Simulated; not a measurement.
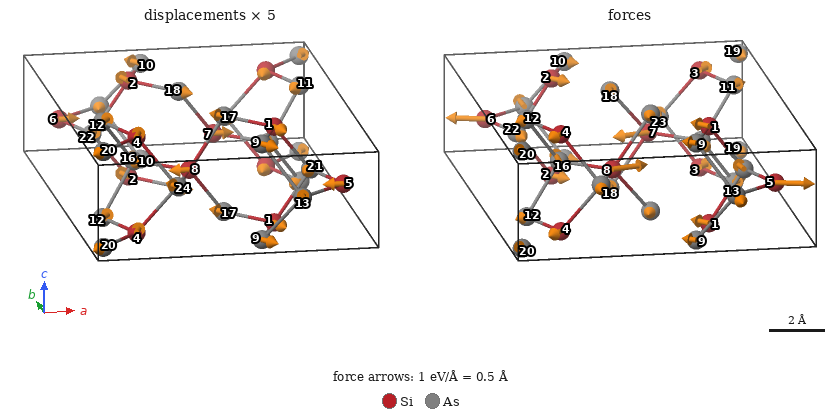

Left: crystalline SiAs2 (set up in Pbam) in its unrelaxed database cell, with orange arrows for the displacements applied to it (without the part that the change of the cell carries along). Right: the displaced structure with the computed forces. Besides, the cell is strained by +6.3 % along a, +1.3 % along c, −0.7 % along b (volume +6.9 %). The picture is a ball-and-stick view of the cell of the calculation, seen slightly off an axis.

These are results of an electronic-structure code, DFT PBE+D3(BJ), scalar-relativistic, plane waves, PAW, not measurements. Set-up: plane-wave cutoff 420 eV; k-point mesh 4 × 2 × 8; occupations gaussian; smearing width 0.02 eV; no spin polarisation.

Question: How do the forces relate to the distortion?

Answer: Atoms are displaced by up to 0.19 Å (root mean square over those that move 0.15 Å) relative to the cell. No relaxation follows. The energy rises by 159 meV per atom. Pressure: −0.5 GPa before, 0.1 GPa after. The principal stresses (compression positive) are 4.3 GPa along b and −2.0 GPa across it. The largest forces, 3 eV/Å, act on 4 Si atoms of the calculation's cell. The forces mostly point back along the displacements (cosine −0.81). Among the bonded contacts that change: As–Si 2.380 → 2.254 to 2.746 Å, As–Si 2.366 → 2.227 Å, As–As 2.479 → 2.411 Å, As–Si 2.435 → 2.390 Å. The space group stays Pbam (No. 55).

Time and hardware: of two timed runs behind this (PBE+D3(BJ) single point; inputs of 24 atoms), the shorter took 90 s of wall time and the longer 97 s, on 4 threads of Intel Xeon Platinum 8259CL (Skylake/Cascade Lake). Launch command: `dft run input.yaml --threads 4 --pin off --max-ram 7168MiB --backend cpu --events-out ev --progress --plain --runs-dir out`. The hosts were shared, so the times are rough. The program was a development build.
